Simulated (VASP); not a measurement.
InGaAs2, space group P-4m2 (No. 115), a = 4.225 Å, b = 4.225 Å, c = 5.962 Å, α = 90.00°, β = 90.00°, γ = 90.00°

```json
{"site": "In", "Wyckoff": "1d", "x": "0.0000", "y": "0.0000", "z": "0.5000"}
{"site": "As", "Wyckoff": "2g", "x": "0.0000", "y": "0.5000", "z": "0.2315"}
{"site": "Ga", "Wyckoff": "1b", "x": "0.5000", "y": "0.5000", "z": "0.0000"}
```

Source: a cell listed in the Materials Project, as set up for an electronic-structure calculation.

Describe the coordination of Ga.

Answer. GaAs4: a slightly distorted tetrahedron (coordination number 4, S = 0.13; next best see-saw, S = 8.4). Bonds: 4 × Ga–As 2.52 Å. The next neighbour, not counted, lies at 4.22 Å.

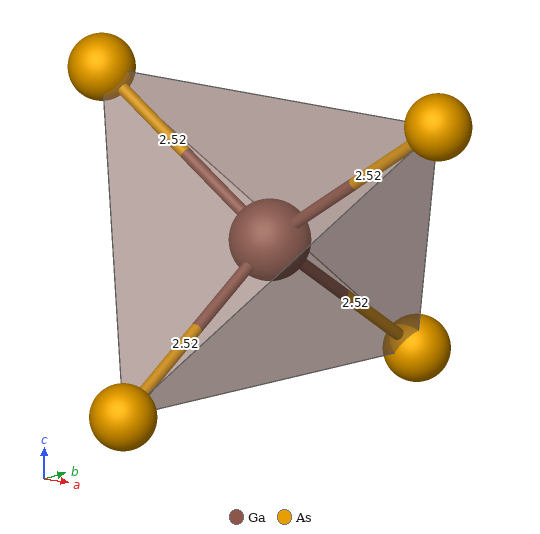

The polyhedron about Ga. The shape measure S (0 to 100) is the computed least-squares distance from an ideal polyhedron; S = 0 means ideal.

Cost: the PBEsol single point behind this (4 atoms in its input) took 29 s of wall time on one MPI rank of Intel Xeon 6975P-C (Granite Rapids). Command: `mpirun -np 1 vasp_std > vasp.out`. The host was shared with other jobs.
